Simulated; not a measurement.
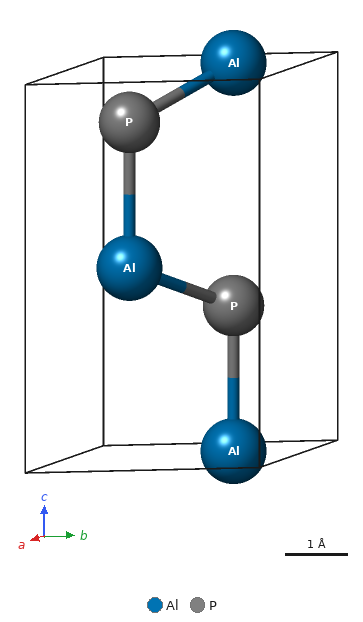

Figure 1. The starting structure (ball-and-stick view of the cell of the calculation, seen slightly off an axis). Near neighbours in the crystal (not all of them lie inside the picture): Al has 4 P at 2.37 to 2.38 Å; P has 4 Al at 2.37 to 2.38 Å.

Geometry relaxation, with input and output: AlP

AlP (4 atoms in the cell), computed with DFT PBEsol, scalar-relativistic, plane waves, PAW, no spin polarisation.

The structure derives from a Materials Project entry.

Log:
```
Engine: dft, x86_64-unknown-linux-gnu
Pseudopotentials: kind: paw
Pseudopotential: Al, paw, valence charge 3, recommended cutoff 420 eV (normal), Al.paw
Pseudopotential: P, paw, valence charge 5, recommended cutoff 420 eV (normal), P.paw
Functional definition: PBEsol
  exchange = pbesol_x
  correlation = pbesol_c
Crystal: 4 atoms, lattice volume = 81.974 Å³
Basis set: ecut = 420 eV, 1617 PW (Γ), exchange–correlation on 54×54×90 points (8 copies of the dense FFT grid, shifted against one another)
Bands: 12, of which v1, the nominal top of the filled ones, is band 8 counted from 1 (7 counted from 0)
Symmetry: 12 space group operations
Space group: P63mc (ITA 186), of the structure as read, at distance tolerance 4.3e-5 Å
k-points: 57 of 576 (time reversal used)
Non-local potential: Al, projectors of the file, l = 0: 2, l = 1: 2, l = 2: 1
Non-local potential: P, projectors of the file, l = 0: 2, l = 1: 2, l = 2: 2
PAW form: soft (Blöchl's): semilocal exchange-correlation on the pseudo side does not see the compensation charge
PAW frozen core: Al, regenerated for the run's functional, and the local potential with it (the file was generated under x = pbe(κ = 0.804, μ = 0.2195149727645171), c = pbe(β = 0.06672455060314922))
PAW frozen core: P, regenerated for the run's functional, and the local potential with it (the file was generated under x = pbe(κ = 0.804, μ = 0.2195149727645171), c = pbe(β = 0.06672455060314922))
PAW one-centre angular grid: Al, 110 points (default); XC on 64 Gauss nodes
PAW one-centre angular grid: P, 110 points (default); XC on 64 Gauss nodes
Initial density: superposition of atomic densities (neutral atoms: chi_scale 0, normalization atom), corrected by the library's trained network
Initial wavefunctions: pseudopotential atomic-orbital guess
Functional: x = pbesol(κ = 0.804, μ = 0.12345679012345678), c = pbesol(β = 0.046)
SCF iter   1: F=—  HF=-2531.464179 eV  |F-HF|=—  |Δ(HF+E_count)|=         —  Δρ=3.43e-3  dr2=1.72e-2  ethr=1.77e-3  ⟨swp⟩=7.6  Hψ=5613  notcnv=0
preconditioner: auto → none  [insulator: Δε(μ)=1.774 eV  Ē_g=8.367 eV  σ=0.020 eV  W_gap=1.00  n_scr=10 (ndim 8)  ℏωp=16.4 eV  f_vac=0.000  D(μ)=0.00/eV (n_scr^D=0)  ε∞_Penn≈4.8]
SCF iter   2: F=—  HF=-2531.459269 eV  |F-HF|=—  |Δ(HF+E_count)|=   4.91e-3  Δρ=1.00e-3  dr2=8.14e-4  ethr=1.08e-4  ⟨swp⟩=3.0  Hψ=1849  notcnv=0
SCF iter   3: F=—  HF=-2531.459256 eV  |F-HF|=—  |Δ(HF+E_count)|=   1.28e-5  Δρ=3.95e-4  dr2=1.19e-4  ethr=5.08e-6  ⟨swp⟩=2.2  Hψ=1055  notcnv=0
SCF iter   4: F=—  HF=-2531.459283 eV  |F-HF|=—  |Δ(HF+E_count)|=   2.66e-5  Δρ=5.72e-5  dr2=1.62e-6  ethr=7.47e-7  ⟨swp⟩=2.0  Hψ=1133  notcnv=0
SCF iter   5: F=—  HF=-2531.459256 eV  |F-HF|=—  |Δ(HF+E_count)|=   2.65e-5  Δρ=4.65e-6  dr2=2.96e-8  ethr=1.01e-8  ⟨swp⟩=2.7  Hψ=1165  notcnv=0
SCF iter   6: F=-2531.459256 eV  HF=-2531.459256 eV  |F-HF|=1.35e-10  |Δ(HF+E_count)|=   9.69e-9  Δρ=6.90e-7  dr2=4.06e-10  ethr=1.85e-10  ⟨swp⟩=7.5  Hψ=5062  notcnv=0
SCF 1 converged in 6 iterations: F = -2531.459256 eV  dr2 = 4.06e-10
  greatest PAW one-centre occupation: 0.778 electrons in one spin orbital (limit 2), on the P atom at site 3 (counted from 0), in its partial waves of l = 0
relax step   1: F+E_penalty+E_count = -2531.45925632 eV  Δ(F+E_penalty+E_count) = +0.000e0 eV  max|allowed force component| = 1.744e-4 eV/Å  Δτ_max = 0.0000 Å  P = -0.137 GPa  Ω = 81.974 Å³  (6 SCF iters, dr2 threshold 1.00e-7 eV, accepted)
Crystal: 4 atoms, lattice volume = 81.875 Å³
Initial density: handed on by an earlier stage of this run
Initial wavefunctions: those handed on with the density
iter 1 solved again at ethr=3.91e-8 eV; its pass at ethr=3.10e-3 eV (dr2=6.26e-6 eV) is discarded
SCF iter   1: F=—  HF=-2531.459360 eV  |F-HF|=—  |Δ(HF+E_count)|=         —  Δρ=6.73e-5  dr2=6.13e-6  ethr=3.91e-8  ⟨swp⟩=2.6  Hψ=5480  notcnv=0
preconditioner: auto → none  [insulator: Δε(μ)=1.826 eV  Ē_g=8.399 eV  σ=0.020 eV  W_gap=1.00  n_scr=10 (ndim 8)  ℏωp=16.4 eV  f_vac=0.000  D(μ)=0.00/eV (n_scr^D=0)  ε∞_Penn≈4.8]
SCF iter   2: F=—  HF=-2531.459330 eV  |F-HF|=—  |Δ(HF+E_count)|=   2.99e-5  Δρ=2.31e-5  dr2=4.87e-7  ethr=3.83e-8  ⟨swp⟩=2.8  Hψ=1192  notcnv=0
SCF iter   3: F=-2531.459330 eV  HF=-2531.459330 eV  |F-HF|=1.23e-8  |Δ(HF+E_count)|=   1.52e-7  Δρ=6.14e-6  dr2=3.98e-8  ethr=3.20e-10  ⟨swp⟩=10.8  Hψ=5273  notcnv=0
SCF 2 converged in 3 iterations: F = -2531.459330 eV  dr2 = 3.98e-8
relax step   2: F+E_penalty+E_count = -2531.45932951 eV  Δ(F+E_penalty+E_count) = -7.319e-5 eV  max|allowed force component| = 4.207e-4 eV/Å  Δτ_max = 0.0001 Å  P = -0.031 GPa  Ω = 81.875 Å³  energy of the carried Pulay correction = +2.058e-5 eV  (3 SCF iters, dr2 threshold 5.13e-8 eV, accepted)
Initial wavefunctions: pseudopotential atomic-orbital guess (no wavefunctions were taken with the density)
iter 1 solved again at ethr=4.12e-8 eV; its pass at ethr=3.10e-3 eV (dr2=6.59e-6 eV) is discarded
SCF iter   1: F=—  HF=-2531.459340 eV  |F-HF|=—  |Δ(HF+E_count)|=         —  Δρ=6.23e-6  dr2=4.07e-8  ethr=4.12e-8  ⟨swp⟩=4.4  Hψ=8023  notcnv=0
preconditioner: auto → none  [insulator: Δε(μ)=1.825 eV  Ē_g=8.399 eV  σ=0.020 eV  W_gap=1.00  n_scr=10 (ndim 8)  ℏωp=16.4 eV  f_vac=0.000  D(μ)=0.00/eV (n_scr^D=0)  ε∞_Penn≈4.8]
SCF iter   2: F=—  HF=-2531.459313 eV  |F-HF|=—  |Δ(HF+E_count)|=   2.73e-5  Δρ=3.13e-6  dr2=6.96e-9  ethr=2.54e-10  ⟨swp⟩=2.7  Hψ=1260  notcnv=0
SCF iter   3: F=—  HF=-2531.459313 eV  |F-HF|=—  |Δ(HF+E_count)|=  1.60e-10  Δρ=8.91e-7  dr2=1.10e-9  ethr=4.35e-11  ⟨swp⟩=2.6  Hψ=1118  notcnv=0
SCF iter   4: F=-2531.459313 eV  HF=-2531.459313 eV  |F-HF|=4.09e-12  |Δ(HF+E_count)|=  1.36e-10  Δρ=1.71e-7  dr2=2.24e-11  ethr=1.00e-12  ⟨swp⟩=6.7  Hψ=4653  notcnv=0
SCF 3 converged in 4 iterations: F = -2531.459313 eV  dr2 = 2.24e-11
  greatest PAW one-centre occupation: 0.778 electrons in one spin orbital (limit 2), on the P atom at site 2 (counted from 0), in its partial waves of l = 0
relax step   3: F+E_penalty+E_count = -2531.45931266 eV  Δ(F+E_penalty+E_count) = +1.685e-5 eV  max|allowed force component| = 4.205e-4 eV/Å  Δτ_max = 0.0000 Å  P = -0.032 GPa  Ω = 81.875 Å³  stress off target by 3.19e-2 GPa  SCF on the basis re-selected at this cell (its energy is not comparable with the rows above)  (4 SCF iters)
```

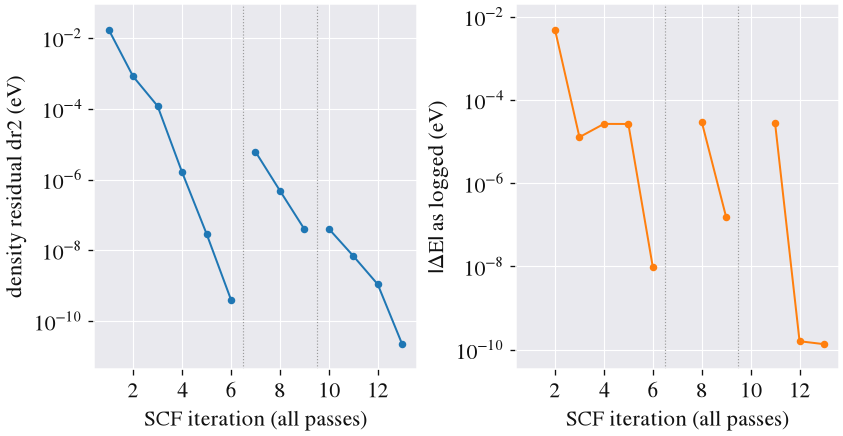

Figure 2. Convergence of the self-consistent field: density residual dr2 and size of the energy change against the SCF iteration. The dotted lines part the SCF passes of the relaxation: geometry steps, rejected trials and re-solves on a re-selected basis. The passes take 6, 3 and 4 iterations.

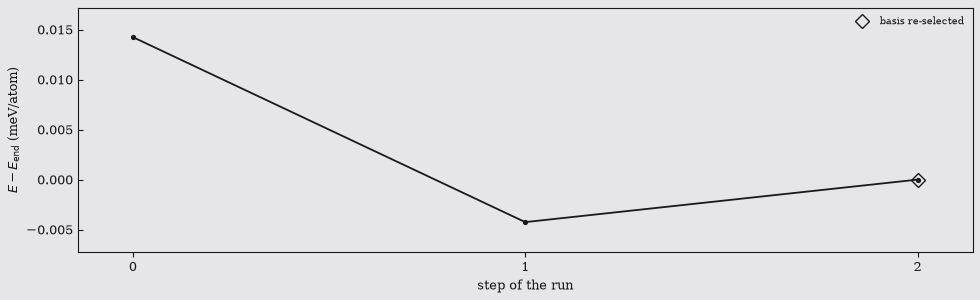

Figure 3. Progress of the relaxation, step by step (the first geometry is step 0 here and step 1 in the log). The atoms keep their places relative to the cell (all moves are under 0.005 Å). Cell: a = b 3.863 → 3.862 Å (0.0 %), c 6.341 → 6.340 Å (0.0 %). Volume −0.1 %. The space group stays P6_3mc (No. 186). After 1 geometry step the energy has fallen by next to nothing (0.0 meV per atom). The largest force component goes from 0.00017 to 0.00042 eV/Å. The pressure goes from −0.14 to −0.03 GPa. A last SCF at the same geometry on a re-selected plane-wave basis shifts the energy by +0.0 meV per atom. (Atoms are counted from 1 in the order of the input.)

```
basis re-selected at this cell: Δ(F+E_penalty+E_count) = +1.685e-5 eV, ΔP = -0.000 GPa vs the last step (what re-selecting the basis moved, of the pressure what is left beyond the Pulay correction that the steps carried, after the strain that the cell walked since its last selection, with what the two solves' SCF thresholds leave and, on support functions, any second-order correction that the steps lacked; it is no measure of the basis error at this ecutwfc). This SCF's stress stands 3.19e-2 GPa from its target on what of the cell is left free (relax.cell.stress_tol is 5.00e-2 GPa) and its largest allowed force component is 4.20e-4 eV/Å (relax.f_tol is 5.00e-3 eV/Å): within both
SCF converged after 4 iterations
Free energy (F): -2531.459313 eV
Harris-Foulkes:  -2531.459313 eV  (|F-HF|=4.09e-12)
Internal energy: -2531.459313 eV  (E = F + TS)
E sigma→0 (E₀):  -2531.459313 eV
Fermi energy:    5.949074 eV
--- Per-component energies (eV) ---
  E_band       = 7.768638
  E_kinetic    = 187.024728
  E_local      = -166.185811  (includes V_loc(G=0)·N_el)
  E_nonlocal   = 89.692496
  E_hartree    = 49.991323
  E_xc         = -200.980222
  E_vxc        = -179.899917  (∫ρ·V_xc dr)
  E_paw        = -2018.118249  (= ΣΔE_a)
  E_vpaw       = -22.845501  (= ΣTr[D̂ρ^β])
  E_aug_tail   = 0.000001  (compensation charges beyond the density's cutoff)
  E_ewald      = -473.014051
  E_core_change = 0.130470  (= ΣΔE_core)
  E_smearing   = -0.000000  (= −TS)
  E_closure    = 0.000000  (closes the sum)
  Σ components = -2531.459313   (vs F -2531.459313, Δ=0.00e0)
--- Forces (eV/Å), atoms counted from 1 ---
  atom   1  Al    -0.00000000     0.00000000    -0.00042143
  atom   2  Al    -0.00000000     0.00000000    -0.00042143
  atom   3  P      0.00000000     0.00000000     0.00041957
  atom   4  P     -0.00000000     0.00000000     0.00041957
  max |Σ_I F_I| component: 3.73e-6 eV/Å
--- Stress (GPa, compression-positive) ---
       -0.031898       0.000000       0.000000
        0.000000      -0.031898       0.000000
        0.000000       0.000000      -0.030710
  P = ⅓ Tr σ = -0.0315 GPa (-0.315 kbar)
--- Band table (eV; the first three rows and the last of 57) ---
  k-point 0: bands = ["-6.5656", "-4.8816", "-0.6294", "4.1031", "4.1031", "4.9204", "5.0365", "5.0365", "7.3635", "8.2050", "9.2161", "9.2161"]
  k-point 1: bands = ["-6.3930", "-5.2531", "0.0822", "3.6745", "4.2186", "4.2186", "4.8737", "4.8737", "7.5794", "8.8680", "9.3217", "9.3217"]
  k-point 2: bands = ["-5.9071", "-5.9071", "1.7213", "1.7213", "4.5231", "4.5231", "4.5231", "4.5231", "8.1857", "8.1857", "9.7243", "9.7243"]
  k-point 56: bands = ["-4.3497", "-4.3497", "-0.2473", "-0.2473", "1.5362", "1.5362", "3.7953", "3.7953", "8.0495", "8.0495", "9.6331", "9.6331"]
--- Relaxed structure (2 steps of the walk, 2 accepted, 1 SCFs on fresh bases) ---
  F+E_penalty+E_count = -2531.45931266 eV   max|allowed force component| = 4.205e-4 eV/Å   (the final SCF, on the basis selected at the relaxed cell)
  cell:  # Å, volume = 81.8745 Å³
    - [3.861687288360963, 2.8854131428564756e-11, 3.568502432849436e-36]
    - [-1.9308436442054697, 3.34431929317761, -4.874664976785085e-36]
    - [5.8572683107685304e-36, 5.8572683107685304e-36, 6.339630351160834]
  atoms:
    - { symbol: Al, position: [0.3333333333333333, 0.6666666666666666, 8.688082609982792e-5] }
    - { symbol: Al, position: [0.6666666666666666, 0.33333333333333337, 0.5000868808261] }
    - { symbol: P, position: [0.3333333333333333, 0.6666666666666666, 0.3749131191739002] }
    - { symbol: P, position: [0.6666666666666666, 0.33333333333333337, 0.8749131191739002] }
```

Trajectory as extended XYZ (Å, eV, eV/Å), 3 frames, from step=1 to step=3:
```
4
Lattice="3.8635 0.0000 0.0000 -1.9317 3.3459 0.0000 0.0000 0.0000 6.3414" Properties=species:S:1:pos:R:3:forces:R:3 step=1 energy=-2531.45926 pressure_GPa=-0.14
Al    0.0000    2.2306    0.0004    0.0000   0.0000  -0.0002
Al    1.9317    1.1153    3.1712    0.0000   0.0000  -0.0002
P     0.0000    2.2306    2.3776    0.0000   0.0000   0.0002
P     1.9317    1.1153    5.5483    0.0000   0.0000   0.0002
4
Lattice="3.8617 0.0000 0.0000 -1.9308 3.3443 0.0000 0.0000 0.0000 6.3396" Properties=species:S:1:pos:R:3:forces:R:3 step=2 energy=-2531.45933 pressure_GPa=-0.03
Al    0.0000    2.2295    0.0006    0.0000   0.0000  -0.0004
Al    1.9308    1.1148    3.1704    0.0000   0.0000  -0.0004
P     0.0000    2.2295    2.3768    0.0000   0.0000   0.0004
P     1.9308    1.1148    5.5466    0.0000   0.0000   0.0004
4
Lattice="3.8617 0.0000 0.0000 -1.9308 3.3443 0.0000 0.0000 0.0000 6.3396" Properties=species:S:1:pos:R:3:forces:R:3 step=3 energy=-2531.45931 pressure_GPa=-0.03
Al    0.0000    2.2295    0.0006    0.0000   0.0000  -0.0004
Al    1.9308    1.1148    3.1704    0.0000   0.0000  -0.0004
P     0.0000    2.2295    2.3768    0.0000   0.0000   0.0004
P     1.9308    1.1148    5.5466    0.0000   0.0000   0.0004
```

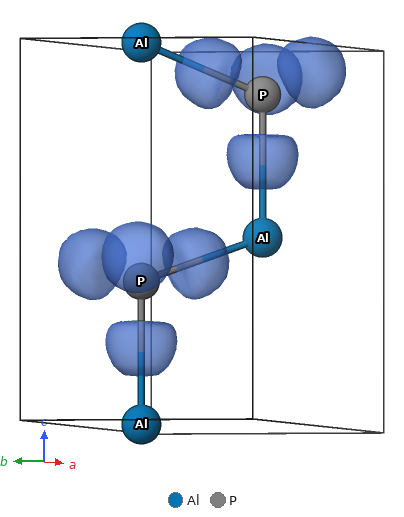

Figure 4. Isosurface of the electron localisation function at 0.85 (blue), seen at an oblique angle. Core shells and regions of very low density are left out. Sticks mark near contacts. The outline is the cell set on symmetry axes. The ELF exceeds this value in eight regions between bonded Al–P atoms (shared pairs), counted in one cell of 4 atoms.  Values along some short contacts: Al–P (2.37 Å): the ELF peaks at about 0.95 between the atoms (a shared electron pair). The fields are those of the smooth PAW valence density.

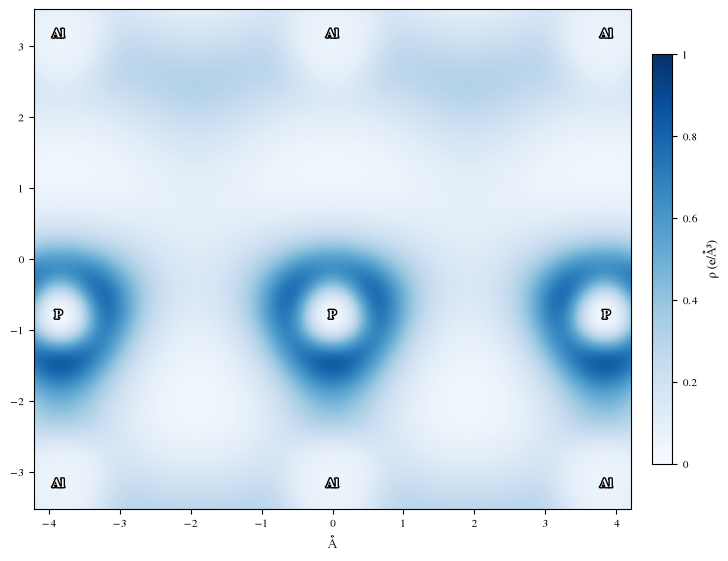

Figure 5. Valence charge density (pseudo) on the (100) plane of the conventional cell. Al–P (2.38 Å): ρ is about 0.51 e/Å³ halfway. Away from the nuclei the density in this plane falls to 0.04 e/Å³ at its lowest.

The run was set up as follows.

Input:
```yaml
crystal:
  lattice:
    - [3.8634827889, 0.0, 0.0]
    - [-1.9317413945, 3.3458742423, 0.0]
    - [0.0, 0.0, 6.34144315]
  atoms:
    - { symbol: Al, position: [0.33333333, 0.66666667, 6.9e-05] }
    - { symbol: Al, position: [0.66666667, 0.33333333, 0.500069] }
    - { symbol: P, position: [0.33333333, 0.66666667, 0.374931] }
    - { symbol: P, position: [0.66666667, 0.33333333, 0.874931] }
basis:
  ecutwfc: 420
kpoints:
  mp_grid: { grid: [12, 12, 4] }
hamiltonian:
  xc: pbesol
scf:
  occupations: { method: gaussian, width: 0.02 }
output:
  forces: true
  stress: true
  eigenvalues: true
  write_density: true
  write_potential: true
  elf: true
  volumetric_format: npy
relax:
  adjacent_minimum: "off"
  f_tol: 0.005
  max_steps: 80
  cell: { stress_tol: 0.05 }
```

Launched with:
```bash
dft run input.yaml --threads 4 --pin off --max-ram 8192MiB --backend cpu --events-out ev --progress --plain --runs-dir out
```

Results in brief:

| quantity | value |
| --- | --- |
| outcome | converged |
| space group (tolerance 0.01 Å) | P6₃mc (186) |
| electrons treated | 16 |
| free energy | −2531.4593 eV |
| Fermi energy | 5.949 eV |
| gap on the k-point mesh | 1.83 eV |
| pressure | −0.03 GPa |
| final volume | 81.87 Å³ |
| largest force (length of the vector) at the end | under 0.001 eV/Å |
| final cell | a = 3.862 Å, b = 3.862 Å, c = 6.340 Å, α = 90.00°, β = 90.00°, γ = 120.00° |
| hardware | 4 threads of Intel Xeon (Sapphire Rapids), 16 GiB of memory available, shared host |
| wall time | 4.1 s (CPU time 15 s) |
| peak memory | 0.48 GiB |
